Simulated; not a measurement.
**WO3: levels at named points**

Aim: the band edges of WO3 at several levels of theory, all at one geometry, and what each level costs.

Program: an electronic-structure code. Level of theory: DFT PBEsol, scalar-relativistic, plane waves, PAW. These are calculated values, not measurements.

That is the level of the relaxation; later steps name their own.

## 1. The structure to begin with

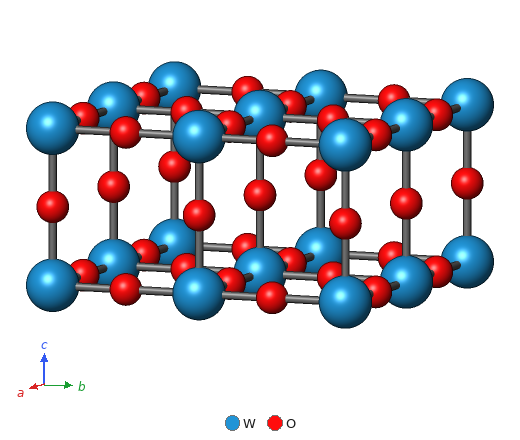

The starting structure, seen slightly off an axis (tungsten blue, oxygen red). 2×2×1 cells are drawn. Atoms on the faces are drawn again on the opposite ones.

Coordinates:

```
W O
1.0
     3.79956    0.00000    0.00000
     0.00000    3.79956    0.00000
     0.00000    0.00000    3.79956
W O
1 3
Cartesian
  0.0000 0.0000 0.0000
  0.0000 0.0000 1.8998
  0.0000 1.8998 0.0000
  1.8998 0.0000 0.0000
```

It goes back to a database entry, which need not be the stable form.

This cell was relaxed beforehand with the same method: volume 13.71 Å³/atom, gap on the mesh 0.58 eV.

## 2. Band edges over the whole zone

input.yaml

```yaml
crystal:
  lattice:
    - [3.7995630202, 0.0, 0.0]
    - [0.0, 3.7995630202, 0.0]
    - [0.0, 0.0, 3.7995630202]
  atoms:
    - { symbol: W, position: [0.0, 0.0, 0.0] }
    - { symbol: O, position: [0.0, 0.0, 0.5] }
    - { symbol: O, position: [0.0, 0.5, 0.0] }
    - { symbol: O, position: [0.5, 0.0, 0.0] }
basis:
  ecutwfc: 420
kpoints:
  mp_grid: { grid: [10, 10, 10] }
  band_path: { path: [VBM, CBM], npoints: 2 }
hamiltonian:
  xc: pbesol
scf:
  occupations: { method: gaussian, width: 0.02 }
output:
  forces: true
  stress: true
  eigenvalues: true
```

Run with:

```bash
$ dft run input.yaml --threads 2 --pin off --max-ram 5120MiB --backend cpu --events-out ev --progress --plain --runs-dir out
```

The program printed, cut to the lines that bear on the results:

```text
Warning: RAYON_NUM_THREADS=2 ignored (pool sized by the plan → 2); use --threads N
[...]
Pseudopotentials: kind: paw
Pseudopotential: W, paw, valence charge 14, recommended cutoff 420 eV (normal), W.paw
Pseudopotential: O, paw, valence charge 6, recommended cutoff 420 eV (normal), O.paw
Functional definition: PBEsol
[...]
Crystal: 4 atoms, lattice volume = 54.853 Å³
Basis set: ecut = 420 eV, 1045 PW (Γ), exchange–correlation on 54×54×54 points (8 copies of the dense FFT grid, shifted against one another)
Bands: 20, of which v1, the nominal top of the filled ones, is band 16 counted from 1 (15 counted from 0)
Symmetry: 48 space group operations
Space group: Pm-3m (ITA 221), of the structure as read, at distance tolerance 3.8e-5 Å
k-points: 56 of 1000
[...]
SCF iter   1: F=—  HF=-11940.154163 eV  |F-HF|=—  |Δ(HF+E_count)|=         —  Δρ=1.74e-2  dr2=1.44e-1  ethr=1.77e-3  ⟨swp⟩=6.2  Hψ=5674  notcnv=0
[...]
SCF iter   7: F=-11940.122780 eV  HF=-11940.122780 eV  |F-HF|=4.52e-8  |Δ(HF+E_count)|=   1.54e-6  Δρ=4.97e-6  dr2=1.20e-8  ethr=3.13e-10  ⟨swp⟩=3.8  Hψ=4810  notcnv=0
[...]
NSCF: frozen V_eff on 20 k-points
NSCF: frozen V_eff on 20 k-points
NSCF: frozen V_eff on 20 k-points
NSCF: frozen V_eff on 20 k-points
NSCF: frozen V_eff on 4 k-points
NSCF: frozen V_eff on 6 k-points
NSCF: frozen V_eff on 6 k-points
NSCF: frozen V_eff on 6 k-points
NSCF: frozen V_eff on 6 k-points
NSCF: frozen V_eff on 3 k-points
NSCF: frozen V_eff on 3 k-points
SCF converged after 7 iterations
Free energy (F): -11940.122780 eV
[...]
E sigma→0 (E₀):  -11940.122780 eV
Fermi energy:    6.326288 eV
[...]
--- Forces (eV/Å), atoms counted from 1 ---
  atom   1  W     -0.00000000     0.00000000     0.00000000
  atom   2  O      0.00000000     0.00000000    -0.00000000
  atom   3  O      0.00000000     0.00000000     0.00000000
  atom   4  O      0.00000000    -0.00000000    -0.00000000
[...]
--- Stress (GPa, compression-positive) ---
       -0.041583       0.000000       0.000000
       -0.000000      -0.041583       0.000000
        0.000000       0.000000      -0.041583
  P = ⅓ Tr σ = -0.0416 GPa (-0.416 kbar)
--- Band table (eV; the first three rows and the last of 56) ---
  k-point 0: bands = ["-68.6534", "-32.8883", "-32.8883", "-32.8883", "-12.3620", "-11.5493", "-11.5493", "2.9238", "2.9238", "2.9238", "4.8464", "4.8464", "4.8464", "4.9963", "4.9963", "4.9963", "6.6170", "6.6170", "6.6170", "11.7246"]
[...]
```

It took 2.7 s on 2 threads of Intel Xeon Platinum 8375C at 2.90GHz (Ice Lake), shared host; peak memory 0.4 GiB.

## 3. Levels with PBEsol

input.yaml, as its differences from that of step 2:

```diff
@@ -14,3 +14,5 @@
   mp_grid: { grid: [10, 10, 10] }
-  band_path: { path: [VBM, CBM], npoints: 2 }
+  band_path:
+    path: [[0.0, 0.0, 0.0], [0.0, 0.5, 0.0], [0.5, 0.5, 0.0], [0.5, 0.5, 0.5]]
+    npoints: 1
 hamiltonian:
@@ -19,2 +21,3 @@
   occupations: { method: gaussian, width: 0.02 }
+  n_extra_bands: 5
 output:
@@ -23 +26,5 @@
   eigenvalues: true
+  write_density: true
+  write_potential: true
+  elf: true
+  volumetric_format: npy
```

Run with:

```bash
$ dft run input.yaml --threads 2 --pin off --max-ram 5120MiB --backend cpu --events-out ev --progress --plain --runs-dir out
```

The program printed:

```text
Warning: RAYON_NUM_THREADS=2 ignored (pool sized by the plan → 2); use --threads N
scf.n_extra_bands = 5 over 16 filled bands (N_el = 32.0): the run solves 21 bands
Engine: dft, x86_64-unknown-linux-gnu
Pseudopotentials: kind: paw
Pseudopotential: W, paw, valence charge 14, recommended cutoff 420 eV (normal), W.paw
Pseudopotential: O, paw, valence charge 6, recommended cutoff 420 eV (normal), O.paw
Functional definition: PBEsol
  exchange = pbesol_x
  correlation = pbesol_c
Crystal: 4 atoms, lattice volume = 54.853 Å³
Basis set: ecut = 420 eV, 1045 PW (Γ), exchange–correlation on 54×54×54 points (8 copies of the dense FFT grid, shifted against one another)
Bands: 21, of which v1, the nominal top of the filled ones, is band 16 counted from 1 (15 counted from 0)
Symmetry: 48 space group operations
Space group: Pm-3m (ITA 221), of the structure as read, at distance tolerance 3.8e-5 Å
k-points: 56 of 1000
Non-local potential: W, projectors of the file, l = 0: 3, l = 1: 2, l = 2: 2, l = 3: 1
Non-local potential: O, projectors of the file, l = 0: 2, l = 1: 2, l = 2: 1
PAW form: soft (Blöchl's): semilocal exchange-correlation on the pseudo side does not see the compensation charge
PAW frozen core: W, regenerated for the run's functional, and the local potential with it (the file was generated under x = pbe(κ = 0.804, μ = 0.2195149727645171), c = pbe(β = 0.06672455060314922))
PAW frozen core: O, regenerated for the run's functional, and the local potential with it (the file was generated under x = pbe(κ = 0.804, μ = 0.2195149727645171), c = pbe(β = 0.06672455060314922))
PAW one-centre angular grid: W, 590 points (default); XC on 64 Gauss nodes
PAW one-centre angular grid: O, 110 points (default); XC on 64 Gauss nodes
Initial density: superposition of atomic densities (neutral atoms: chi_scale 0, normalization atom), corrected by the library's trained network
Initial wavefunctions: pseudopotential atomic-orbital guess
Functional: x = pbesol(κ = 0.804, μ = 0.12345679012345678), c = pbesol(β = 0.046)
SCF iter   1: F=—  HF=-11940.154116 eV  |F-HF|=—  |Δ(HF+E_count)|=         —  Δρ=1.74e-2  dr2=1.44e-1  ethr=1.77e-3  ⟨swp⟩=6.1  Hψ=5939  notcnv=0
preconditioner: auto → Resta (q_TF=auto, 2.494 Å⁻¹)  ε∞=5.1  [insulator: Δε(μ)=0.334 eV  Ē_g=12.169 eV  σ=0.020 eV  W_gap=1.00  n_scr=18 (ndim 8)  ℏωp=24.6 eV  f_vac=0.201  D(μ)=0.00/eV (n_scr^D=0)  ε∞_Penn≈5.1]
SCF iter   2: F=—  HF=-11940.127631 eV  |F-HF|=—  |Δ(HF+E_count)|=   2.65e-2  Δρ=6.54e-3  dr2=2.18e-2  ethr=4.51e-4  ⟨swp⟩=2.5  Hψ=2327  notcnv=0  defer=56
SCF iter   3: F=—  HF=-11940.123287 eV  |F-HF|=—  |Δ(HF+E_count)|=   4.34e-3  Δρ=1.63e-3  dr2=7.12e-4  ethr=6.80e-5  ⟨swp⟩=2.0  Hψ=1847  notcnv=0  defer=56
SCF iter   4: F=—  HF=-11940.123246 eV  |F-HF|=—  |Δ(HF+E_count)|=   4.13e-5  Δρ=1.99e-4  dr2=2.36e-5  ethr=2.23e-6  ⟨swp⟩=2.0  Hψ=2190  notcnv=0  defer=56
SCF iter   5: F=—  HF=-11940.122777 eV  |F-HF|=—  |Δ(HF+E_count)|=   4.69e-4  Δρ=6.64e-5  dr2=4.64e-6  ethr=7.36e-8  ⟨swp⟩=2.8  Hψ=2189  notcnv=0  defer=56
SCF iter   6: F=—  HF=-11940.122778 eV  |F-HF|=—  |Δ(HF+E_count)|=   1.46e-6  Δρ=2.33e-5  dr2=6.68e-7  ethr=1.45e-8  ⟨swp⟩=2.9  Hψ=2154  notcnv=0  defer=56
SCF iter   7: F=-11940.122780 eV  HF=-11940.122780 eV  |F-HF|=3.98e-8  |Δ(HF+E_count)|=   1.36e-6  Δρ=4.65e-6  dr2=1.08e-8  ethr=3.13e-10  ⟨swp⟩=14.4  Hψ=8853  notcnv=0
SCF 1 converged in 7 iterations: F = -11940.122780 eV  dr2 = 1.08e-8
NSCF: frozen V_eff on 4 k-points
SCF converged after 7 iterations
Free energy (F): -11940.122780 eV
Harris-Foulkes:  -11940.122780 eV  (|F-HF|=3.98e-8)
Internal energy: -11940.122780 eV  (E = F + TS)
E sigma→0 (E₀):  -11940.122780 eV
Fermi energy:    6.326304 eV
--- Per-component energies (eV) ---
  E_band       = -351.187346
  E_kinetic    = 968.837385
  E_local      = -2716.594210  (includes V_loc(G=0)·N_el)
  E_nonlocal   = 144.473080
  E_hartree    = 999.378369
  E_xc         = -480.183173
  E_vxc        = -514.140860  (∫ρ·V_xc dr)
  E_paw        = -8891.893497  (= ΣΔE_a)
  E_vpaw       = -232.526217  (= ΣTr[D̂ρ^β])
  E_aug_tail   = 0.007406  (compensation charges beyond the density's cutoff)
  E_ewald      = -1964.475796
  E_core_change = 0.327656  (= ΣΔE_core)
  E_smearing   = -0.000000  (= −TS)
  E_closure    = 0.000000  (closes the sum)
  Σ components = -11940.122780   (vs F -11940.122780, Δ=0.00e0)
--- Forces (eV/Å), atoms counted from 1 ---
  atom   1  W     -0.00000000     0.00000000     0.00000000
  atom   2  O      0.00000000     0.00000000     0.00000000
  atom   3  O      0.00000000     0.00000000     0.00000000
  atom   4  O     -0.00000000    -0.00000000     0.00000000
  max |Σ_I F_I| component: 1.57e-29 eV/Å
--- Stress (GPa, compression-positive) ---
       -0.041500      -0.000000       0.000000
        0.000000      -0.041500      -0.000000
        0.000000       0.000000      -0.041500
  P = ⅓ Tr σ = -0.0415 GPa (-0.415 kbar)
--- Band table (eV; the first three rows and the last of 56) ---
  k-point 0: bands = ["-68.6533", "-32.8882", "-32.8882", "-32.8882", "-12.3620", "-11.5493", "-11.5493", "2.9238", "2.9238", "2.9238", "4.8464", "4.8464", "4.8464", "4.9963", "4.9963", "4.9963", "6.6170", "6.6170", "6.6170", "11.7246", "11.7246"]
  k-point 1: bands = ["-68.6533", "-32.8956", "-32.8879", "-32.8879", "-12.3102", "-11.5472", "-11.4770", "2.6021", "2.9054", "2.9054", "4.4986", "4.4986", "4.6435", "4.8154", "4.9540", "4.9540", "6.6223", "7.1510", "7.1510", "11.7259", "12.2598"]
  k-point 2: bands = ["-68.6533", "-32.9146", "-32.8870", "-32.8870", "-12.2050", "-11.5416", "-11.2378", "1.6247", "2.8348", "2.8348", "3.9260", "3.9260", "4.1248", "4.7375", "4.9529", "4.9529", "6.6362", "8.1410", "8.1410", "11.7291", "13.1100"]
  k-point 55: bands = ["-68.6527", "-32.9553", "-32.9553", "-32.9553", "-10.2076", "-10.2076", "-10.2076", "-1.1457", "-1.1457", "-0.5952", "0.5745", "0.5745", "0.5745", "6.0354", "6.0354", "6.0354", "11.5792", "11.5792", "11.5792", "15.1388", "18.7106"]
```

Wall time 2.1 s (2 threads of Intel Xeon Platinum 8375C at 2.90GHz (Ice Lake), shared host); peak memory 0.4 GiB.

Levels at named points, in eV from the top of the last band filled by count:

```tsv
point	band 14	band 15	band 16	band 17	band 18	band 19
Γ	-1.04	-1.04	-1.04	0.58	0.58	0.58
X	-1.49	-1.07	-1.07	0.64	4.13	4.13
M	-1.94	-1.94	-0.01	4.15	4.15	5.52
R	0.00	0.00	0.00	5.54	5.54	5.54
```

## 4. The run at PBEsol, spin-orbit coupling

input.yaml, as its differences from that of step 3:

```diff
@@ -21,6 +21,4 @@
   occupations: { method: gaussian, width: 0.02 }
-  n_extra_bands: 5
+  n_extra_bands: 10
 output:
-  forces: true
-  stress: true
   eigenvalues: true
@@ -30 +28,4 @@
   volumetric_format: npy
+magnetization:
+  noncollinear: true
+  spin_orbit: true
```

Run with:

```bash
$ dft run input.yaml --threads 2 --pin off --max-ram 5120MiB --backend cpu --events-out ev --progress --plain --runs-dir out
```

The program printed, cut to the lines that bear on the results:

```text
Warning: RAYON_NUM_THREADS=2 ignored (pool sized by the plan → 2); use --threads N
scf.n_extra_bands = 10 over 32 filled bands (N_el = 32.0): the run solves 42 bands
[...]
Pseudopotentials: kind: paw_fr
Pseudopotential: W, paw_fr, valence charge 14, recommended cutoff 420 eV (normal), W.paw#standard-fr
Pseudopotential: O, paw_fr, valence charge 6, recommended cutoff 420 eV (normal), O.paw#standard-fr
Functional definition: PBEsol
[...]
non-collinear run that drives no moment, with spin-orbit: no starting moment large enough to seed its density (crystal.atoms[].spin), no starting occupations that ask for one, no magnetisation constraint and no magnetic field, so the semilocal B_xc is pinned to zero
Crystal: 4 atoms, lattice volume = 54.853 Å³
Basis set: ecut = 420 eV, 1045 PW (Γ)
Bands: 42, of which v1, the nominal top of the filled ones, is band 32 counted from 1 (31 counted from 0)
[...]
spin=Noncollinear: Resta preconditioning applied to the charge; magnetization (m_x, m_y, m_z) channels mix plain (no charge-response kernel on spin).
[...]
SCF iter   9: F=-11964.244560 eV  HF=-11964.244560 eV  |F-HF|=3.14e-8  |Δ(HF+E_count)|=   8.01e-7  Δρ=5.64e-6  dr2=2.48e-8  dr2_m=0.00e0 (ungated)  ethr=3.13e-10  |M|=0.00e0 ∫|m|=0.00e0 μB  |m|>n=0.0e0 m-floor=0.0e0 τ_xc=0.0e0  ⟨swp⟩=10.2  Hψ=4388  notcnv=0
[...]
NSCF: frozen V_eff on 4 k-points
SCF converged after 9 iterations
Magnetization: |M| = 0.0000 μB,  M = (+0.0000, +0.0000, +0.0000) μB
Absolute magnetization: 0.0000 μB (∫|m|)
  site 0: m = (+0.0000, +0.0000, +0.0000) μB, |m| = 0.0000 μB  (R = 0.78 Å)
  site 1: m = (+0.0000, +0.0000, +0.0000) μB, |m| = 0.0000 μB  (R = 0.78 Å)
  site 2: m = (+0.0000, +0.0000, +0.0000) μB, |m| = 0.0000 μB  (R = 0.78 Å)
  site 3: m = (+0.0000, +0.0000, +0.0000) μB, |m| = 0.0000 μB  (R = 0.78 Å)
Free energy (F): -11964.244560 eV
[...]
E sigma→0 (E₀):  -11964.244560 eV
Fermi energy:    6.239181 eV
[...]
--- Band table (eV; the first three rows and the last of 56) ---
[...]
```

Wall time 10 s (2 threads of Intel Xeon Platinum 8375C at 2.90GHz (Ice Lake), shared host); peak memory 0.58 GiB.

Levels at named points, in eV from the top of the last band filled by count:

```tsv
point	band 30	band 31	band 32	band 33	band 34	band 35
Γ	-0.97	-0.97	-0.97	0.40	0.40	0.40
X	-1.12	-1.02	-1.02	0.62	0.62	3.97
M	-1.91	-0.02	-0.02	3.98	3.98	4.26
R	0.00	0.00	0.00	5.37	5.37	5.37
```

## 5. All levels side by side

```tsv
level	k mesh	gap (eV)	least direct gap (eV)	top at	bottom at	CPU time (s)
PBEsol	10×10×10	0.58	1.62	R	Γ	3.7
PBEsol, spin-orbit coupling	10×10×10	0.40	1.37	R	Γ	19
```

Gaps are by band count over the mesh and the named points; a gap of 0 means that the bands overlap or touch.

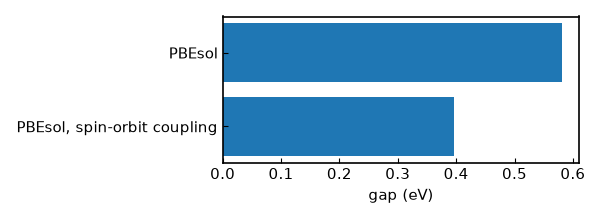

The gap at each level.

## 6. Summary of results

```
                        quantity              value
                     gap, PBEsol  0.58 eV, indirect
gap, PBEsol, spin-orbit coupling  0.40 eV, indirect
```

In words: The gap runs from 0.40 eV (PBEsol, spin-orbit coupling) to 0.58 eV (PBEsol). PBEsol, spin-orbit coupling took about 5.2 times the CPU time of PBEsol, on unlike meshes where the table says so. Only the runs so marked include spin-orbit coupling; the others lack it, which matters for elements this heavy.
